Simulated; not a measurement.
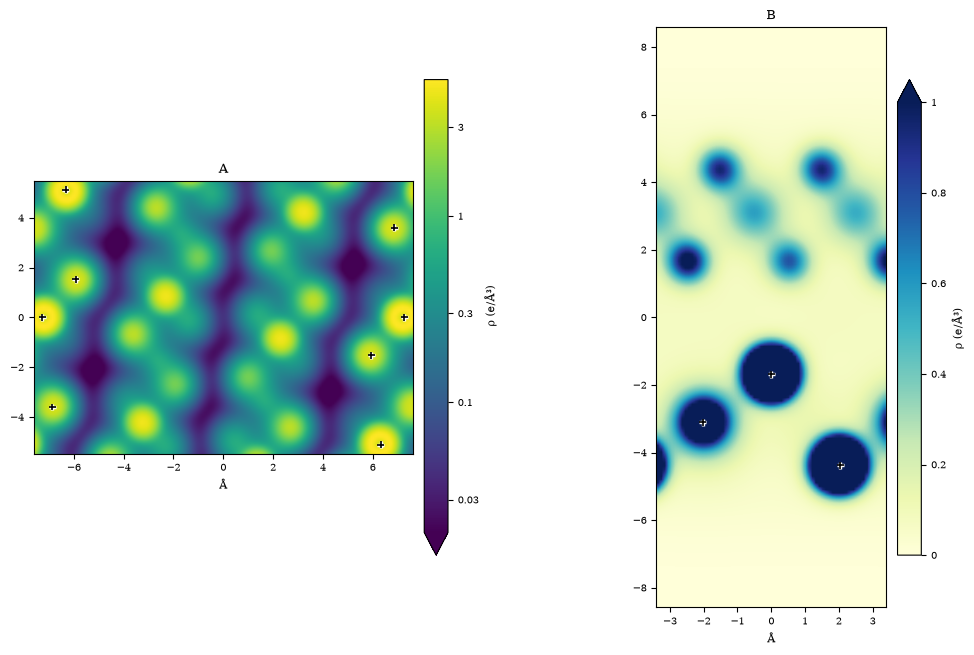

The valence charge density (pseudo) of 2 systems, each on a plane through atoms (crosses mark nuclei in the plane).

These are results of DFT PBE+D3(BJ), scalar-relativistic, plane waves, PAW, not measurements.

System 1: WN₂, the (111) plane of the conventional cell. Space group R-3m.

```
W N
1.0
     3.00594    0.00000    0.00000
    -1.50297    2.60322    0.00000
     0.00000    0.00000   14.20987
W N
3 6
Direct
  0.00000 0.00000 0.00000
  0.66667 0.33333 0.33333
  0.33333 0.66667 0.66667
  0.00000 0.00000 0.26011
  0.66667 0.33333 0.59344
  0.33333 0.66667 0.92678
  0.66667 0.33333 0.07322
  0.33333 0.66667 0.40656
  0.00000 0.00000 0.73989
```

System 2: Y₂C (slab), the (110) plane of the calculation cell, a cut from vacuum to vacuum. 

```cif
data_structure
_symmetry_space_group_name_H-M 'P 1'
_symmetry_Int_Tables_number 1
_cell_length_a 3.5215
_cell_length_b 3.5215
_cell_length_c 43.4362
_cell_angle_alpha 90.000
_cell_angle_beta 90.000
_cell_angle_gamma 120.000
_cell_volume 466.49
loop_
_atom_site_label
_atom_site_type_symbol
_atom_site_fract_x
_atom_site_fract_y
_atom_site_fract_z
_atom_site_occupancy
Y1 Y 0.33333 0.66667 0.46124 1
Y2 Y 0.66526 0.33053 0.39914 1
C1 C 0.99890 0.99780 0.42844 1
Y3 Y 0.83333 0.66667 0.60086 1
Y4 Y 0.15891 0.31782 0.53876 1
C2 C 0.49704 0.99408 0.57157 1
```

Question: Which map belongs to which system?

Answer: Panel A is system 1, WN₂: the plane holds W and N. W–N (2.02 Å): the density is about 0.93 e/Å³ at the midpoint. Panel B is system 2, Y₂C: the plane holds Y and C. Y–C (2.48 Å): ρ at the midpoint is about 0.34 e/Å³.

Wall time of the runs: PBE+D3(BJ) single point (3 atoms), 47 s on one thread of Intel Xeon 6975P-C (Granite Rapids); PBE+D3(BJ) relaxation (6 atoms), 7.7 min on one thread (processor not recorded). Launch command of the longer: `dft run input.yaml --threads 1 --pin off --max-ram 3072MiB --backend cpu --events-out ev --progress --plain --runs-dir out`. This isn't a like-for-like benchmark. Some hosts were shared, and the program was a development build.
